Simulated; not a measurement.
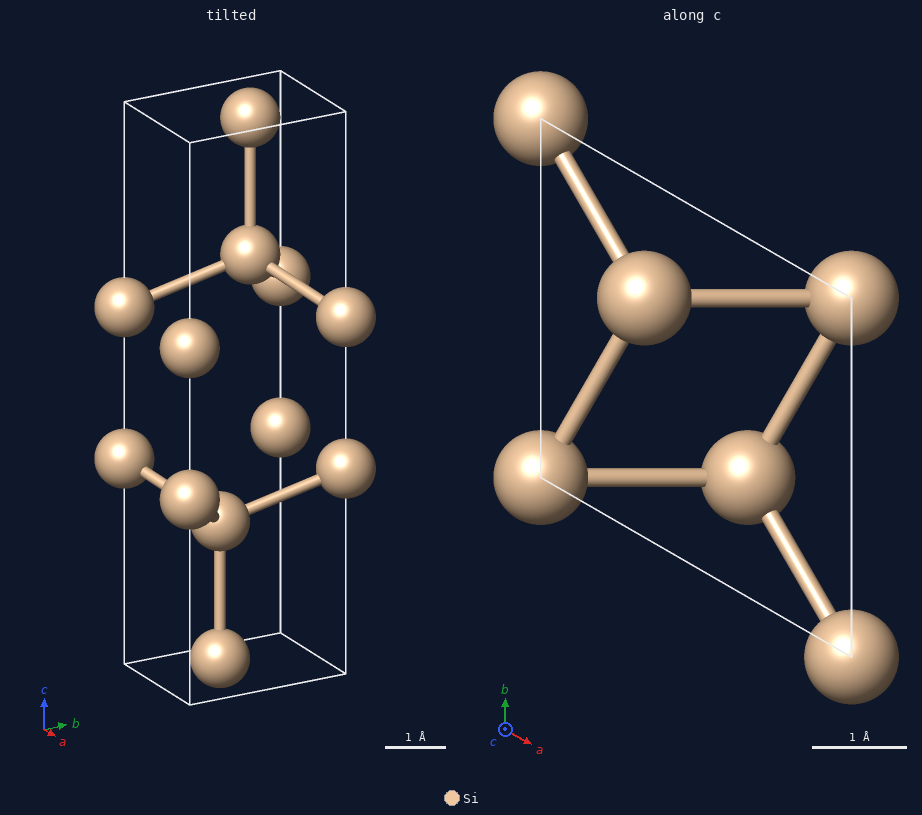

The image is a ball-and-stick drawing of a crystal, viewed slightly off an axis and along the c axis. The lines enclose the conventional unit cell; boundary atoms appear with their images.

Si, space group P-3m1 (No. 164), a = 3.85 Å, b = 3.85 Å, c = 9.68 Å, α = 90.00°, β = 90.00°, γ = 120.00°.

Theory: DFT r2SCAN, scalar-relativistic, plane waves, PAW. Numerical settings: a basis cut at 500 eV, k-points about 0.24 Å⁻¹ apart, Gaussian smearing of 0.05 eV, no spin polarisation.

Question: What does the calculation say: metal or gapped?

Answer: A semiconductor at this level, with a gap of 0.80 eV on the k-mesh (the true edges may lie between mesh points, so the gap can be somewhat smaller).

Question: What is the computed pressure?

Answer: The computed pressure is -1.8 GPa (stretched: it would shrink).

The initial geometry was a measured structure from the Crystallography Open Database. The cell was then strained or its atoms displaced on purpose. A calculation with the program used it as input.

At this level of theory the run's own cell isn't at rest (force components up to 0.7 eV/Å), so its distances can differ from those at equilibrium, the more so the softer the solid.

Time and hardware: the r2SCAN single point behind this (6 atoms in its input) took 2.3 s of wall time on 2 threads of virtual AMD Turin (Zen 5), with a peak memory of 0.71 GiB. The command was `dft run input.yaml --threads 2 --pin off --max-ram 5120MiB --backend cpu --events-out ev --progress --plain --runs-dir out`. The host was shared, and the program was a development build.
